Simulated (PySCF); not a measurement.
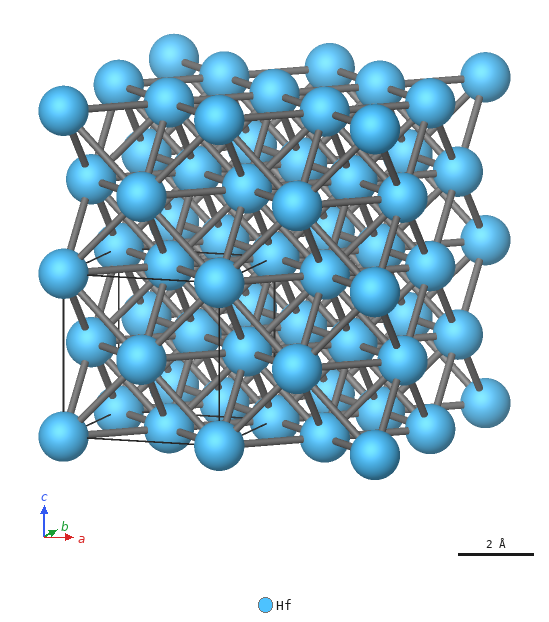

The input geometry (ball-and-stick view of the cell 4 times as large as that of the calculation, set on its symmetry axes, repeated 2 × 2 × 2, seen slightly off an axis). An atom can appear more than once, as a periodic image.

# Hf: density-of-states run (part 1 of 2)

Hf (1 atom in the cell), computed with Kohn-Sham DFT of a periodic cell in Gaussian orbitals, PBEsol, DZVP-MOLOPT-SR/GTH-PBE, no spin polarisation (PySCF 2.14.0).

The structure derives from an entry of the Crystallography Open Database.

**Output**
```
Discarded 0 diffused primitive functions, 0 contracted functions
time reversal: False
k-points in IBZ                         weights
  0:  0.000000,  0.000000,  0.000000    1/1000
  1:  0.500000,  0.500000,  0.000000    3/1000
  2:  0.500000,  0.500000,  0.500000    4/1000
  3:  0.600000,  0.600000,  0.000000    6/1000
  4:  0.600000,  0.600000,  0.600000    8/1000
  5:  0.700000,  0.700000, -0.000000    6/1000
  6:  0.700000,  0.700000,  0.300000    24/1000
  7:  0.700000,  0.700000,  0.400000    12/1000
  8:  0.700000,  0.700000,  0.700000    8/1000
  9:  0.800000,  0.400000,  0.400000    12/1000
 10:  0.800000,  0.500000,  0.300000    12/1000
 11:  0.800000,  0.500000,  0.500000    24/1000
 12:  0.800000,  0.600000,  0.300000    24/1000
 13:  0.800000,  0.600000,  0.400000    24/1000
 14:  0.800000,  0.800000, -0.000000    6/1000
 15:  0.800000,  0.800000,  0.200000    24/1000
 16:  0.800000,  0.800000,  0.300000    24/1000
 17:  0.800000,  0.800000,  0.400000    24/1000
 18:  0.800000,  0.800000,  0.500000    24/1000
 19:  0.800000,  0.800000,  0.600000    12/1000
 20:  0.800000,  0.800000,  0.800000    8/1000
 21:  0.900000,  0.500000,  0.400000    12/1000
 22:  0.900000,  0.500000,  0.500000    24/1000
 23:  0.900000,  0.600000,  0.300000    24/1000
 24:  0.900000,  0.600000,  0.400000    48/1000
 25:  0.900000,  0.600000,  0.500000    24/1000
 26:  0.900000,  0.600000,  0.600000    24/1000
 27:  0.900000,  0.700000,  0.200000    24/1000
 28:  0.900000,  0.700000,  0.300000    48/1000
 29:  0.900000,  0.700000,  0.400000    48/1000
 30:  0.900000,  0.700000,  0.500000    48/1000
 31:  0.900000,  0.700000,  0.600000    24/1000
 32:  0.900000,  0.700000,  0.700000    24/1000
 33:  0.900000,  0.800000,  0.400000    24/1000
 34:  0.900000,  0.800000,  0.500000    48/1000
 35:  0.900000,  0.800000,  0.600000    48/1000
 36:  0.900000,  0.800000,  0.700000    24/1000
 37:  0.900000,  0.900000,  0.000000    6/1000
 38:  0.900000,  0.900000,  0.100000    24/1000
 39:  0.900000,  0.900000,  0.200000    24/1000
 40:  0.900000,  0.900000,  0.300000    24/1000
 41:  0.900000,  0.900000,  0.400000    24/1000
 42:  0.900000,  0.900000,  0.500000    24/1000
 43:  0.900000,  0.900000,  0.600000    24/1000
 44:  0.900000,  0.900000,  0.700000    24/1000
 45:  0.900000,  0.900000,  0.800000    12/1000
 46:  0.900000,  0.900000,  0.900000    8/1000

******** <class 'pyscf.pbc.scf.smearing.SmearingKsymAdaptedKRKS'> ********
method = SmearingKsymAdaptedKRKS
initial guess = minao
damping factor = 0
level_shift factor = 0
DIIS = <class 'pyscf.scf.diis.CDIIS'>
diis_start_cycle = 1
diis_space = 8
diis_damp = 0
SCF conv_tol = 1e-07
SCF conv_tol_grad = None
SCF max_cycles = 60
direct_scf = True
direct_scf_tol = 1e-13

******** PBC SCF flags ********
N kpts (BZ) = 1000
N kpts (IBZ) = 47
Exchange divergence treatment (exxdiv) = ewald
    madelung (= occupied orbital energy shift) = 0.05464424605478746
    Total energy shift due to Ewald probe charge = -1/2 * Nelec*madelung = -0.327865476329
DF object = <pyscf.pbc.df.fft.FFTDF object>
XC functionals = pbesol
small_rho_cutoff = 0
Uniform grid, mesh = [25 25 25]
Set gradient conv threshold to 0.000316228
nelec by numeric integration = 12.000000000000004
init E= -49.3438662746336
    sigma = 0.00183747  Optimized mu = 0.558752322814  entropy = 0.219982331561
nelec by numeric integration = 11.999999999999991
    Total E(T) = -49.163738891005  Free energy = -49.1641431019398  E0 = -49.1639409964724
cycle= 1 E= -49.163738891005  delta_E= 0.18  |g|= 0.221  |ddm|= 19.9
    sigma = 0.00183747  Optimized mu = 0.54914492285  entropy = 0.217157914859
nelec by numeric integration = 11.999999999999993
    Total E(T) = -49.164337918372  Free energy = -49.1647369395258  E0 = -49.1645374289489
cycle= 2 E= -49.164337918372  delta_E= -0.000599  |g|= 0.0875  |ddm|= 2.62
    sigma = 0.00183747  Optimized mu = 0.550903689767  entropy = 0.222591283837
nelec by numeric integration = 11.999999999999988
    Total E(T) = -49.164411468793  Free energy = -49.1648204735993  E0 = -49.1646159711962
cycle= 3 E= -49.164411468793  delta_E= -7.36e-05  |g|= 0.00158  |ddm|= 0.686
    sigma = 0.00183747  Optimized mu = 0.550955307338  entropy = 0.22275769959
nelec by numeric integration = 11.999999999999995
    Total E(T) = -49.1644112097564  Free energy = -49.1648205203467  E0 = -49.1646158650516
cycle= 4 E= -49.1644112097564  delta_E= 2.59e-07  |g|= 5.18e-05  |ddm|= 0.0201
    sigma = 0.00183747  Optimized mu = 0.550953598692  entropy = 0.222751473733
nelec by numeric integration = 11.999999999999995
    Total E(T) = -49.1644112212569  Free energy = -49.1648205204073  E0 = -49.1646158708321
cycle= 5 E= -49.1644112212569  delta_E= -1.15e-08  |g|= 4.03e-07  |ddm|= 0.000783
    sigma = 0.00183747  Optimized mu = 0.550953587912  entropy = 0.222751499248
```

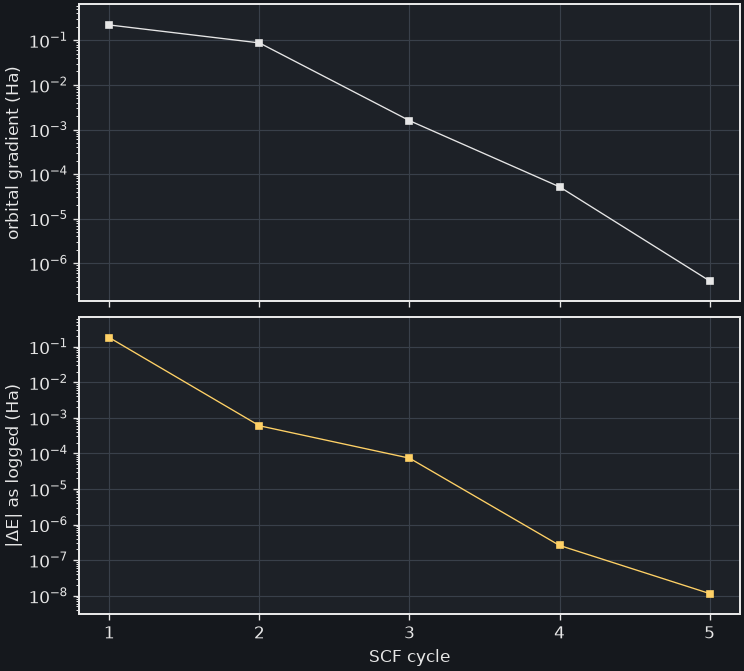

Convergence of the self-consistent field: orbital gradient and size of the energy change against the SCF cycle. The residual falls at every step.

```
nelec by numeric integration = 11.999999999999995
    Total E(T) = -49.16441122121  Free energy = -49.1648205204073  E0 = -49.1646158708087
Extra cycle  E= -49.16441122121  delta_E= 4.69e-11  |g|= 9.61e-08  |ddm|= 6.61e-06
converged SCF energy = -49.16441122121
levels (eV)
k  0.0000  0.0000  0.0000   -44.342 -14.549 -14.549 -14.549 7.545 16.441 16.441 16.441 19.351 19.351 33.793
k  0.5000  0.5000  0.0000   -44.241 -15.402 -14.874 -14.874 11.527 12.754 17.562 21.577 22.244 22.244 26.361
k  0.5000  0.5000  0.5000   -44.265 -15.459 -14.668 -14.668 11.131 15.471 16.228 16.228 21.585 21.585 24.840
k  0.6000  0.6000  0.0000   -44.251 -15.328 -14.843 -14.843 11.505 13.013 16.839 21.055 21.055 21.312 28.634
k  0.6000  0.6000  0.6000   -44.273 -15.377 -14.657 -14.657 10.892 15.158 16.366 16.366 21.000 21.000 25.935
k  0.7000  0.7000 -0.0000   -44.277 -15.129 -14.763 -14.763 10.792 13.755 16.393 19.166 19.166 20.683 33.584
k  0.7000  0.7000  0.3000   -44.246 -15.254 -15.061 -14.775 12.942 13.546 15.432 18.570 21.035 22.136 25.259
k  0.7000  0.7000  0.4000   -44.253 -15.208 -15.070 -14.723 12.967 14.040 14.850 18.092 19.896 22.232 26.957
k  0.7000  0.7000  0.7000   -44.293 -15.159 -14.627 -14.627 10.038 15.002 16.695 16.695 19.847 19.847 28.675
k  0.8000  0.4000  0.4000   -44.242 -15.307 -15.015 -14.828 12.284 13.256 16.244 19.889 21.549 22.950 24.419
k  0.8000  0.5000  0.3000   -44.241 -15.225 -15.062 -14.885 12.827 13.905 15.231 18.067 22.250 24.581 24.721
k  0.8000  0.5000  0.5000   -44.250 -15.298 -14.938 -14.804 12.216 13.449 15.730 19.026 21.843 22.488 24.595
k  0.8000  0.6000  0.3000   -44.243 -15.194 -15.101 -14.846 13.218 14.033 14.691 17.935 21.486 23.800 24.946
k  0.8000  0.6000  0.4000   -44.247 -15.237 -15.025 -14.820 12.919 14.032 14.592 18.482 21.010 22.996 26.127
k  0.8000  0.8000 -0.0000   -44.309 -14.867 -14.663 -14.663 9.270 14.840 17.323 17.666 17.666 20.009 37.590
k  0.8000  0.8000  0.2000   -44.271 -15.227 -14.779 -14.738 11.342 14.070 15.724 17.865 20.312 21.406 27.501
k  0.8000  0.8000  0.3000   -44.257 -15.337 -14.853 -14.740 12.119 14.084 15.588 17.520 21.711 22.061 24.426
k  0.8000  0.8000  0.4000   -44.256 -15.340 -14.901 -14.713 12.329 14.255 15.531 17.333 20.825 22.493 24.725
k  0.8000  0.8000  0.5000   -44.266 -15.247 -14.891 -14.669 11.835 14.583 15.255 17.416 19.378 22.510 26.604
k  0.8000  0.8000  0.6000   -44.285 -15.113 -14.804 -14.622 10.670 14.716 15.941 17.722 18.134 21.474 29.511
k  0.8000  0.8000  0.8000   -44.317 -14.878 -14.591 -14.591 8.834 15.474 16.867 16.867 19.111 19.111 32.565
k  0.9000  0.5000  0.4000   -44.241 -15.353 -14.926 -14.877 11.927 13.042 16.728 20.314 22.246 23.120 25.101
k  0.9000  0.5000  0.5000   -44.243 -15.362 -14.903 -14.854 11.740 12.956 16.893 20.758 22.004 22.474 25.626
k  0.9000  0.6000  0.3000   -44.244 -15.183 -15.135 -14.808 13.168 13.630 15.147 18.377 21.128 22.521 26.262
k  0.9000  0.6000  0.4000   -44.243 -15.286 -15.002 -14.845 12.467 13.462 15.721 19.145 21.631 23.817 24.209
k  0.9000  0.6000  0.5000   -44.250 -15.304 -14.894 -14.836 11.915 13.270 16.025 19.958 21.026 22.465 26.648
k  0.9000  0.6000  0.6000   -44.261 -15.245 -14.829 -14.799 11.487 13.435 16.073 19.421 20.503 21.436 28.840
k  0.9000  0.7000  0.2000   -44.264 -15.213 -14.927 -14.701 12.048 14.360 14.929 18.052 19.294 22.564 27.099
k  0.9000  0.7000  0.3000   -44.252 -15.258 -15.006 -14.750 12.946 13.941 14.909 17.955 20.425 22.605 25.680
k  0.9000  0.7000  0.4000   -44.249 -15.289 -14.979 -14.779 12.873 13.722 15.212 18.064 21.012 23.570 23.841
k  0.9000  0.7000  0.5000   -44.258 -15.260 -14.900 -14.770 12.138 13.826 15.221 18.515 20.490 22.503 26.160
k  0.9000  0.7000  0.6000   -44.273 -15.164 -14.809 -14.734 11.151 13.920 15.818 18.811 19.156 21.427 29.889
k  0.9000  0.7000  0.7000   -44.290 -15.043 -14.712 -14.709 10.232 14.322 16.442 18.052 18.734 20.515 32.676
k  0.9000  0.8000  0.4000   -44.257 -15.376 -14.837 -14.717 12.082 14.401 15.727 17.086 21.184 22.699 24.098
k  0.9000  0.8000  0.5000   -44.264 -15.315 -14.824 -14.700 11.788 14.436 15.548 17.239 20.426 22.336 25.535
k  0.9000  0.8000  0.6000   -44.281 -15.157 -14.779 -14.660 10.838 14.487 15.897 17.594 18.991 21.404 28.878
k  0.9000  0.8000  0.7000   -44.302 -14.963 -14.703 -14.624 9.644 14.855 16.641 17.702 18.061 20.277 33.108
k  0.9000  0.9000  0.0000   -44.334 -14.640 -14.581 -14.581 8.003 15.935 16.748 16.748 18.697 19.525 36.017
k  0.9000  0.9000  0.1000   -44.319 -14.815 -14.618 -14.604 8.758 15.381 16.976 17.090 18.286 19.673 35.041
k  0.9000  0.9000  0.2000   -44.296 -15.072 -14.657 -14.642 9.923 14.855 16.561 17.119 18.996 20.255 30.222
Mulliken charges [-0.]

WARN: Occupied band above Fermi level:
k=16, mo_e=[-1.626737 -0.565756 -0.541537 -0.539047  0.417678  0.550467  0.589889
  0.608312  0.765756  0.809805  0.923573  1.382911  1.438263  1.52034
  1.843182  1.995304  2.003176  2.112697  2.187178  2.36537   6.92613
  8.01476   8.061765  8.111363  8.210031 12.333043], mo_occ=[2.      2.      2.      2.      2.      1.13173 0.      0.      0.
 0.      0.      0.      0.      0.      0.      0.      0.      0.
 0.      0.      0.      0.      0.      0.      0.      0.     ]

WARN: Occupied band above Fermi level:
k=49, mo_e=[-1.626737 -0.565756 -0.541537 -0.539047  0.417678  0.550467  0.589889
  0.608312  0.765756  0.809805  0.923573  1.382911  1.438263  1.52034
  1.843182  1.995304  2.003176  2.112697  2.187178  2.36537   6.92613
  8.01476   8.061765  8.111363  8.210031 12.333043], mo_occ=[2.      2.      2.      2.      2.      1.13173 0.      0.      0.
 0.      0.      0.      0.      0.      0.      0.      0.      0.
 0.      0.      0.      0.      0.      0.      0.      0.     ]

WARN: Occupied band above Fermi level:
k=61, mo_e=[-1.626737 -0.565756 -0.541537 -0.539047  0.417678  0.550467  0.589889
  0.608312  0.765756  0.809805  0.923573  1.382911  1.438263  1.52034
  1.843182  1.995304  2.003176  2.112697  2.187178  2.36537   6.92613
  8.01476   8.061765  8.111363  8.210031 12.333043], mo_occ=[2.      2.      2.      2.      2.      1.13173 0.      0.      0.
 0.      0.      0.      0.      0.      0.      0.      0.      0.
 0.      0.      0.      0.      0.      0.      0.      0.     ]

WARN: Occupied band above Fermi level:
k=94, mo_e=[-1.626737 -0.565756 -0.541537 -0.539047  0.417678  0.550467  0.589889
  0.608312  0.765756  0.809805  0.923573  1.382911  1.438263  1.52034
  1.843182  1.995304  2.003176  2.112697  2.187178  2.36537   6.92613
  8.01476   8.061765  8.111363  8.210031 12.333043], mo_occ=[2.      2.      2.      2.      2.      1.13173 0.      0.      0.
 0.      0.      0.      0.      0.      0.      0.      0.      0.
 0.      0.      0.      0.      0.      0.      0.      0.     ]

WARN: Occupied band above Fermi level:
k=106, mo_e=[-1.626737 -0.565756 -0.541537 -0.539047  0.417678  0.550467  0.589889
  0.608312  0.765756  0.809805  0.923573  1.382911  1.438263  1.52034
  1.843182  1.995304  2.003176  2.112697  2.187178  2.36537   6.92613
  8.01476   8.061765  8.111363  8.210031 12.333043], mo_occ=[2.      2.      2.      2.      2.      1.13173 0.      0.      0.
 0.      0.      0.      0.      0.      0.      0.      0.      0.
 0.      0.      0.      0.      0.      0.      0.      0.     ]

WARN: Occupied band above Fermi level:
k=115, mo_e=[-1.626737 -0.565756 -0.541537 -0.539047  0.417678  0.550467  0.589889
  0.608312  0.765756  0.809805  0.923573  1.382911  1.438263  1.52034
  1.843182  1.995304  2.003176  2.112697  2.187178  2.36537   6.92613
  8.01476   8.061765  8.111363  8.210031 12.333043], mo_occ=[2.      2.      2.      2.      2.      1.13173 0.      0.      0.
 0.      0.      0.      0.      0.      0.      0.      0.      0.
 0.      0.      0.      0.      0.      0.      0.      0.     ]

WARN: Occupied band above Fermi level:
k=151, mo_e=[-1.626737 -0.565756 -0.541537 -0.539047  0.417678  0.550467  0.589889
  0.608312  0.765756  0.809805  0.923573  1.382911  1.438263  1.52034
  1.843182  1.995304  2.003176  2.112697  2.187178  2.36537   6.92613
  8.01476   8.061765  8.111363  8.210031 12.333043], mo_occ=[2.      2.      2.      2.      2.      1.13173 0.      0.      0.
 0.      0.      0.      0.      0.      0.      0.      0.      0.
 0.      0.      0.      0.      0.      0.      0.      0.     ]

WARN: Occupied band above Fermi level:
k=160, mo_e=[-1.626737 -0.565756 -0.541537 -0.539047  0.417678  0.550467  0.589889
  0.608312  0.765756  0.809805  0.923573  1.382911  1.438263  1.52034
  1.843182  1.995304  2.003176  2.112697  2.187178  2.36537   6.92613
  8.01476   8.061765  8.111363  8.210031 12.333043], mo_occ=[2.      2.      2.      2.      2.      1.13173 0.      0.      0.
 0.      0.      0.      0.      0.      0.      0.      0.      0.
 0.      0.      0.      0.      0.      0.      0.      0.     ]

WARN: Occupied band above Fermi level:
k=409, mo_e=[-1.626737 -0.565756 -0.541537 -0.539047  0.417678  0.550467  0.589889
  0.608312  0.765756  0.809805  0.923573  1.382911  1.438263  1.52034
  1.843182  1.995304  2.003176  2.112697  2.187178  2.36537   6.92613
  8.01476   8.061765  8.111363  8.210031 12.333043], mo_occ=[2.      2.      2.      2.      2.      1.13173 0.      0.      0.
 0.      0.      0.      0.      0.      0.      0.      0.      0.
 0.      0.      0.      0.      0.      0.      0.      0.     ]

WARN: Occupied band above Fermi level:
k=445, mo_e=[-1.626737 -0.565756 -0.541537 -0.539047  0.417678  0.550467  0.589889
  0.608312  0.765756  0.809805  0.923573  1.382911  1.438263  1.52034
  1.843182  1.995304  2.003176  2.112697  2.187178  2.36537   6.92613
  8.01476   8.061765  8.111363  8.210031 12.333043], mo_occ=[2.      2.      2.      2.      2.      1.13173 0.      0.      0.
 0.      0.      0.      0.      0.      0.      0.      0.      0.
 0.      0.      0.      0.      0.      0.      0.      0.     ]

WARN: Occupied band above Fermi level:
k=454, mo_e=[-1.626737 -0.565756 -0.541537 -0.539047  0.417678  0.550467  0.589889
  0.608312  0.765756  0.809805  0.923573  1.382911  1.438263  1.52034
  1.843182  1.995304  2.003176  2.112697  2.187178  2.36537   6.92613
  8.01476   8.061765  8.111363  8.210031 12.333043], mo_occ=[2.      2.      2.      2.      2.      1.13173 0.      0.      0.
 0.      0.      0.      0.      0.      0.      0.      0.      0.
 0.      0.      0.      0.      0.      0.      0.      0.     ]
```
